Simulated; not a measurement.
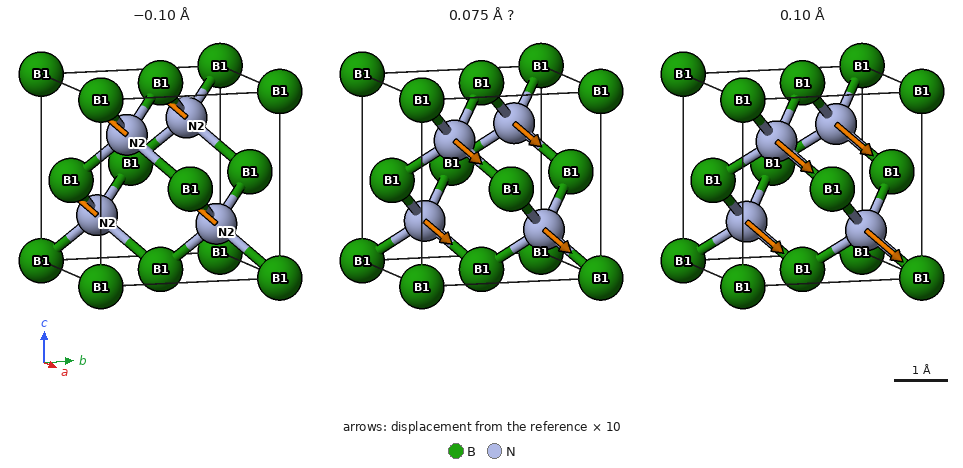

Energy scan for crystalline BN (F-43m), in which the whole N sublattice is shifted rigidly, towards the nearest copy of atom 1 (B) at 1.570 Å, all else fixed. The picture is a ball-and-stick view of the conventional cell (4 times the calculation's cell), seen slightly off an axis. Orange arrows: displacements from the reference. Lengths and directions refer to the drawn axes.

Computed with DFT PBE, scalar-relativistic, plane waves, PAW. Set-up: plane-wave cutoff 420 eV; k-point mesh 12 × 12 × 12; occupations gaussian; smearing width 0.05 eV; no spin polarisation. Energies (free energies at the smearing named) are counted from the cell as listed in its source, which wasn't relaxed.

```csv
displacement (Å),ΔE (meV/cell)
−0.1000,100.0
−0.0750,58.7
−0.0500,27.2
−0.0250,7.1
0.0000,0.0
0.0250,7.7
0.0500,31.8
0.0750,?
0.0875,102.5
0.1000,136.3
```

**Fill in the missing row.**

A straight line between the two neighbours gives 78.9 meV/cell. A cubic through the four nearest rows (0.0250, 0.0500, 0.0875, 0.1000) gives, with Lagrange weights, (−0.0667)(7.7) + (0.3333)(31.8) + (1.0667)(102.5) + (−0.3333)(136.3) = 74.0 meV/cell. The calculation gives 74.0 meV/cell, so the cubic is right to the digits shown and the straight line 4.9 meV/cell too high, as the curve bends upwards here.

The whole profile:

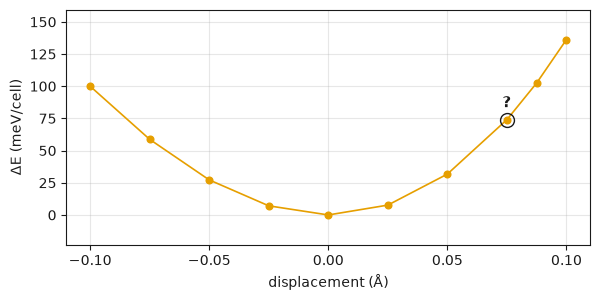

Timing: 10 of the runs behind this (PBE single point; inputs of 2 atoms) took 0.98 to 5.1 s of wall time each (median 2.7 s), on one thread of Intel Xeon Platinum 8259CL (Skylake/Cascade Lake). Launch command: `dft run input.yaml --threads 1 --pin off --max-ram 2560MiB --backend cpu --events-out ev --progress --plain --runs-dir out`. The hosts were shared, so the times are rough. The program was a development build.
